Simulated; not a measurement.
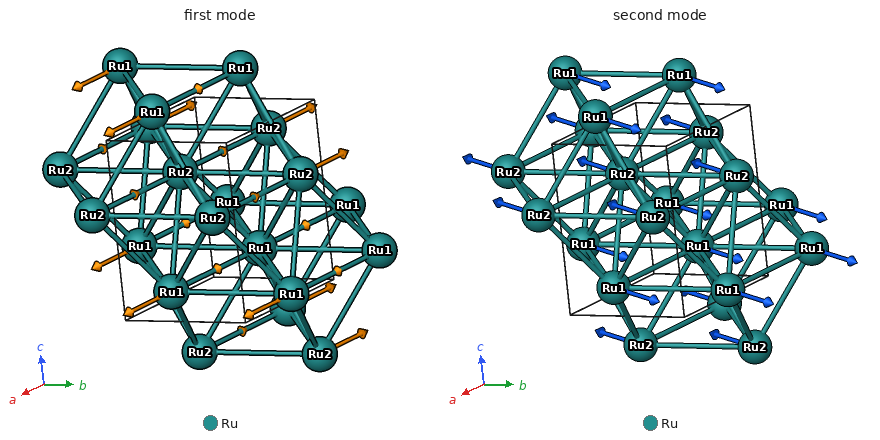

The system is Ru (P6_3/mmc, No. 194; 2 atoms in the cell); the picture shows the reference structure; its two panels give the patterns of the first and the second mode as arrows. The energy is mapped over two normal modes frozen in (zone-centre modes of the 2-atom cell of this scan). The first coordinate is: amplitude of mode 4 (202 cm⁻¹), largest displacement; the second: amplitude of mode 5 (202 cm⁻¹), largest displacement. Nothing is relaxed (the cell and all other modes fixed). Grid: 7 × 7 points; 28 points were computed and 21 follow by symmetry. Points are written as (first, second). All energies are given in eV per cell relative to the lowest grid point. These are results of DFT PBEsol, scalar-relativistic, plane waves, PAW, not measurements. Settings: cutoff 420 eV, k-mesh 18×18×10 in the order of the run's cell vectors, gaussian smearing 0.15 eV, no spin polarisation.

Its coordinates:

```
CELL_PARAMETERS angstrom
2.68968 0.00000 0.00000
-1.34484 2.32934 0.00000
0.00000 0.00000 4.25238
ATOMIC_POSITIONS crystal
Ru 0.33333 0.66667 0.25000
Ru 0.66667 0.33333 0.75000
```

Range: amplitude of mode 4 (202 cm⁻¹), largest displacement from −0.140 to 0.140 Å; amplitude of mode 5 (202 cm⁻¹), largest displacement from −0.140 to 0.140 Å.

Q: What landscape does the calculation give?

A: The lowest grid point is at (0.000 Å, 0.000 Å). No other kind of well shows on this grid. The highest grid point, (−0.140 Å, 0.140 Å), lies 0.581 eV above the lowest.

| second ↓, first → | −0.140 | −0.093 | −0.047 | 0.000 | 0.047 | 0.093 | 0.140 |
| --- | --- | --- | --- | --- | --- | --- | --- |
| 0.140 | 0.581 | 0.415 | 0.309 | 0.272 | 0.309 | 0.415 | 0.581 |
| 0.093 | 0.436 | 0.266 | 0.161 | 0.125 | 0.161 | 0.266 | 0.436 |
| 0.047 | 0.334 | 0.169 | 0.067 | 0.032 | 0.067 | 0.169 | 0.334 |
| 0.000 | 0.288 | 0.130 | 0.033 | 0.000 | 0.033 | 0.130 | 0.288 |
| −0.047 | 0.304 | 0.156 | 0.065 | 0.034 | 0.065 | 0.156 | 0.304 |
| −0.093 | 0.384 | 0.247 | 0.163 | 0.135 | 0.163 | 0.247 | 0.384 |
| −0.140 | 0.528 | 0.405 | 0.330 | 0.304 | 0.330 | 0.405 | 0.528 |

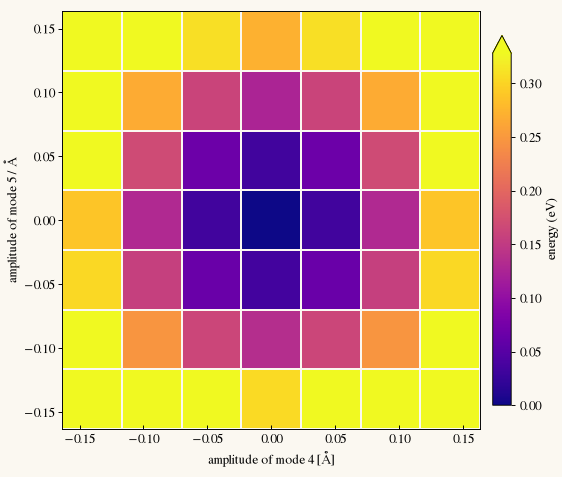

Drawn: one coloured cell a grid point, one colour for all values above the top of the scale.

Each point was launched as `dft run input.yaml --threads 1 --pin off --max-ram 2048MiB --backend cpu --events-out ev --progress --plain --runs-dir out`. Time for the 28 points that were run: 5.2 min on 1 thread of Intel(R) Xeon(R) 6975P-C (Granite Rapids), on a shared host.

PAW datasets: the set soft_1.
